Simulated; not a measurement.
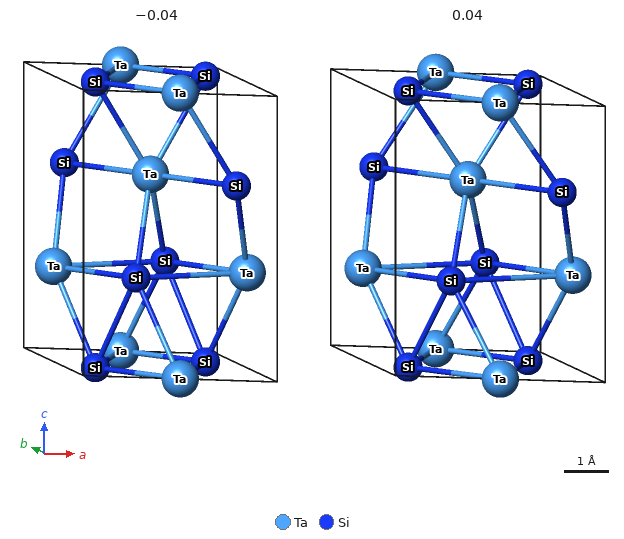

Solid TaSi2 (set up in P6_422), under biaxial strain in the a–b plane (c and atoms relaxed), with energies (extrapolated to zero smearing) counted from the relaxed crystal, which is the row at zero. The picture shows the first and the last member. Style: ball-and-stick. Shown: the cell of the calculation, slightly off an axis.

Computed with an electronic-structure code: DFT r2SCAN, scalar-relativistic, plane waves, PAW. Settings: plane-wave cutoff 500 eV; k-point mesh 12 × 12 × 6; occupations gaussian; smearing width 0.1 eV; no spin polarisation; force threshold 0.008 eV/Å.

```csv
strain,energy (meV/atom),a (Å),c (Å)
−0.04,65.67,4.589,6.686
−0.02,15.78,4.684,6.613
0.0,0.00,4.780,6.555
0.02,?,?,?
0.04,53.84,4.971,6.465
```

Question: One row is withheld. What does the calculation give there?

Answer: A parabola through three neighbouring rows (−0.02, 0.0, 0.04) gives, with Lagrange weights, (−0.3333)(15.78) + (1.0000)(0.00) + (0.3333)(53.84) = 12.69 meV/atom. The calculation gives 14.05 meV/atom (a = 4.876 Å, c = 6.505 Å). The estimate is 1.36 meV/atom too low. From the first member to the last: Si–Ta 2.699 → 2.954 Å, Si–Ta 2.625 → 2.829 Å, Si–Si 2.551 → 2.703 Å.

The whole series:

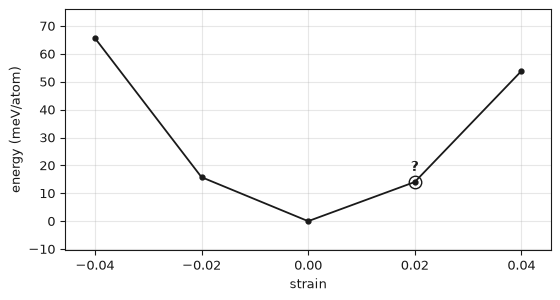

Whether another phase lies lower wasn't checked.

Wall times with 9 atoms in the input, where recorded: r2SCAN single point, 23 s on 2 threads of Intel Xeon Platinum 8375C (Ice Lake); r2SCAN cell relaxation (4 runs), 6 to 6.7 min each on 2 threads of AMD EPYC (Zen 3). Launch command: `dft run input.yaml --threads 2 --pin off --max-ram 5120MiB --backend cpu --events-out ev --progress --plain --runs-dir out`. This isn't a like-for-like benchmark. The hosts were shared, and the program was a development build.
